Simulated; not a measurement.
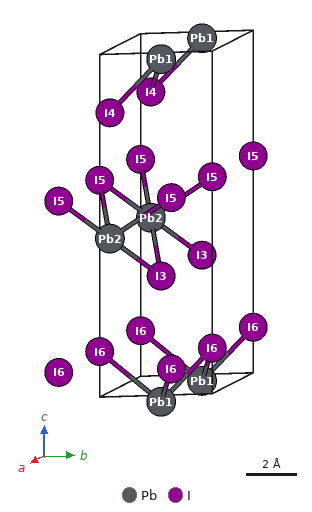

Starting structure of crystalline PbI$_{2}$ (built on the PbI2-type type). Style: ball-and-stick. Shown: the cell of the calculation, repeated 2 × 1 × 1 with one cell outlined, slightly off an axis.

Theory: DFT PBEsol, scalar-relativistic, plane waves, PAW.

The input:
```yaml
crystal:
  lattice:
    - [4.5956330618, 0.0, 0.0]
    - [-2.297816531, 3.979934978, 0.0]
    - [0.0, 0.0, 14.0763293075]
  atoms:
    - { symbol: Pb, position: [0.3333333333, 0.6666666667, 0.0] }
    - { symbol: Pb, position: [0.6666666667, 0.3333333333, 0.5] }
    - { symbol: I, position: [0.3333333333, 0.6666666667, 0.367] }
    - { symbol: I, position: [0.6666666667, 0.3333333333, 0.867] }
    - { symbol: I, position: [0.0, 0.0, 0.633] }
    - { symbol: I, position: [0.0, 0.0, 0.133] }
basis:
  ecutwfc: 420
  ecutrho_ratio: 4
kpoints:
  mp_grid: { grid: [8, 8, 2] }
hamiltonian:
  xc: pbesol
scf:
  occupations: { method: gaussian, width: 0.05 }
output:
  forces: true
  stress: true
  eigenvalues: true
relax:
  f_tol: 0.01
  max_steps: 60
  cell: { stress_tol: 0.04 }
```

Run as
```bash
dft run input.yaml --threads 4 --pin off --max-ram 7168MiB --backend cpu --events-out ev --progress --plain --runs-dir out
```

> What does the optimiser find from here?

The largest moves relative to the cell, 0.025 Å, are those of I3, I4, I5 and I6. I6 goes along −c. Pb stays in place. The drawn cell changes as follows: a = b 4.596 → 4.539 Å (−1.2 %), c 14.076 → 14.195 Å (+0.8 %); the volume changes by −1.6 %. Some distances before and after: Pb1–I4 3.247 → 3.216 Å. The space group stays P6_3mc (No. 186). The energy falls by 18.2 meV per cell of the calculation in 5 accepted moves (6 points after the start). The largest force component goes from 0.15 to 0.0005 eV/Å. Pressure: −0.71 GPa at the start and 0.00 GPa at the end. At 1 point the geometry stayed and the basis and grid were re-selected for the new cell (energy shift of 0.5 meV per cell of the calculation at most each time). Cost: 28 s on 4 threads of Intel(R) Xeon(R) 6975P-C (Granite Rapids), on a shared host, peak memory 0.82 GiB.

After the run, drawn alike:

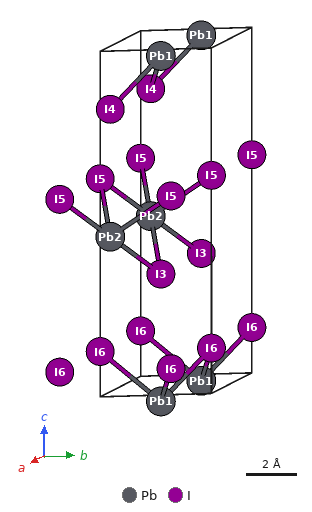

Limits of the set-up: layers or molecules are held without a dispersion correction, so their spacing is unreliable.
